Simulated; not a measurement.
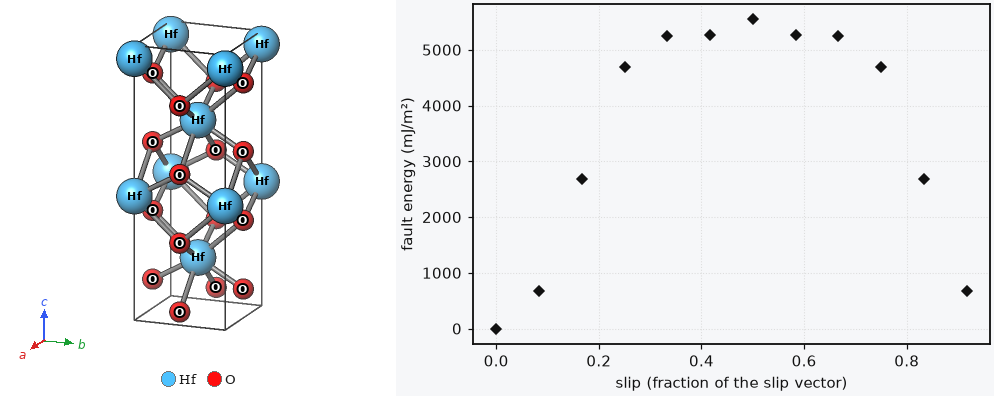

The picture above shows the fault energy against slip for HfO₂, space group P4_2/nmc (No. 137). The cell is drawn beside the plot.

The given structure:
```yaml
crystal:
  lattice:
    - [-3.60430, 0.00000, 0.00000]
    - [0.00000, -3.60430, 0.00000]
    - [0.00000, 0.00000, 10.52793]
  atoms:
    - { symbol: Hf, position: [0.50000, 0.50000, 0.20170] }
    - { symbol: Hf, position: [0.50000, 0.50000, 0.70170] }
    - { symbol: Hf, position: [0.00000, 0.00000, 0.45170] }
    - { symbol: Hf, position: [0.00000, 0.00000, 0.95170] }
    - { symbol: O, position: [0.00000, 0.50000, 0.29833] }
    - { symbol: O, position: [0.00000, 0.50000, 0.79833] }
    - { symbol: O, position: [0.50000, 0.00000, 0.35507] }
    - { symbol: O, position: [0.50000, 0.00000, 0.85507] }
    - { symbol: O, position: [0.50000, 0.00000, 0.10507] }
    - { symbol: O, position: [0.50000, 0.00000, 0.60507] }
    - { symbol: O, position: [0.00000, 0.50000, 0.04833] }
    - { symbol: O, position: [0.00000, 0.50000, 0.54833] }
```

Computed with an electronic-structure code: rigid slide of a crystal across a plane by tilting cell vector c, one fault a cell, unrelaxed, by plane-wave density functional theory with PAW datasets, free energies less that of the undisturbed cell; scalar-relativistic. Level: PBE, no spin polarisation.

```json
{"setting": "wave cutoff", "value": "420 eV"}
{"setting": "k mesh", "value": "6×6×2"}
{"setting": "occupations", "value": "Gaussian"}
{"setting": "smearing width", "value": "0.05 eV"}
{"setting": "k shift", "value": "(0, 0, 0) (mesh steps)"}
{"setting": "start", "value": "relaxed"}
{"setting": "height of the cut", "value": "0 (fraction of cell vector c)"}
{"setting": "slip vector", "value": "(1, -1) (multiples of cell vectors a and b)"}
```

The points at slip 0.5833, 0.6667, 0.75, 0.8333 and 0.9167 follow from computed ones by symmetry.

> How high is the barrier to slip, and is there a metastable fault?

The highest fault energy among the points, a lower bound to the barrier to rigid slip along this vector, is 5550 mJ/m² at slip 0.5; no local minimum, hence no metastable fault, shows among the points.

> What does the calculation give for the spacing at cut?

1.02 Å.

Caveats: atoms far too close at some points of the scan.

Cost: 7 of the runs behind this (PBE single point; inputs of 12 atoms) took 6.2 to 32 s of wall time each (median 24 s), on 2 threads of Arm Neoverse V2. Launch command: `dft run input.yaml --threads 2 --pin off --max-ram 5120MiB --backend cpu --events-out ev --progress --plain --runs-dir out`. The hosts were shared with other jobs. The program was a development build.
